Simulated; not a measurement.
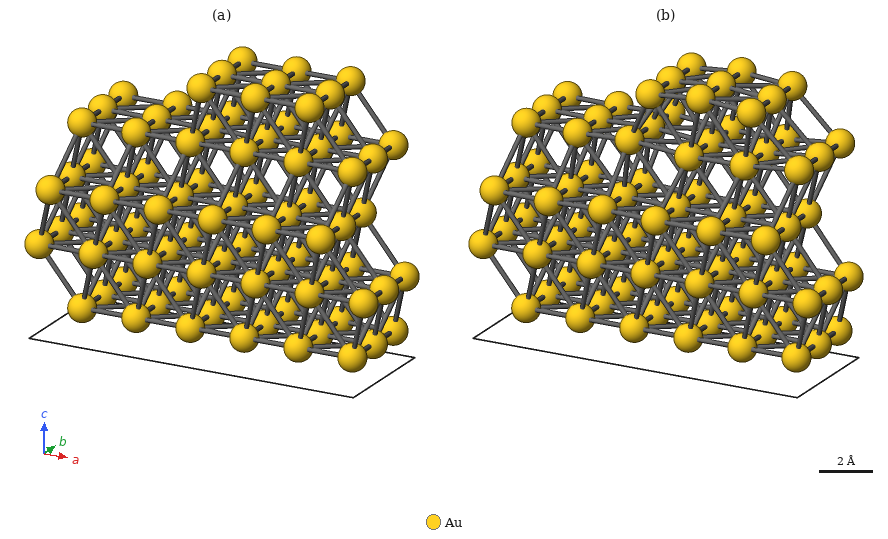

The structure of a slab of composition Au (cut from the Fm-3m phase) before (left) and after (right) a constrained relaxation, at one scale.

The picture is a ball-and-stick view of the 1 × 3 repeat of the cell, outlined in the plane, without the vacuum (origin shifted), seen slightly off an axis.

Case: stripe over 3 of 6 cells, two steps. 12 atoms are held fixed.

Computed with DFT PBE, scalar-relativistic, plane waves, PAW. (plane-wave cutoff 420 eV; k-point mesh 2 × 12 × 1; occupations gaussian; smearing width 0.1 eV; no spin polarisation; dipole correction; atoms relaxed in a fixed cell; force threshold 0.02 eV/Å; at most 45 steps)

### What changed between the two?

The largest move is that of an Au atom, 0.30 Å at 41° to the normal (−c side). The cell stays as it was. Near-neighbour distances that change, for instance: Au–Au 2.940 → 3.141 Å, Au–Au 2.940 → 2.797 Å, Au–Au 2.940 → 2.817 Å, Au–Au 2.940 → 3.057 Å. After 3 accepted moves (4 points after the start) the energy has fallen by 0.226 eV per cell of the calculation. The largest force component left free by the constraints goes from 0.38 to 0.0094 eV/Å. 1 step only repeated the SCF at the same geometry.

Run time: the PBE relaxation behind this (27 atoms in its input) took 11 min (wall time) on 4 threads of Arm Neoverse V2, with a peak memory of 6 GiB. Command: `dft run input.yaml --threads 4 --pin off --max-ram 11264MiB --backend cpu --events-out ev --progress --plain --runs-dir out`. The host was shared with other jobs. The program was a development build.
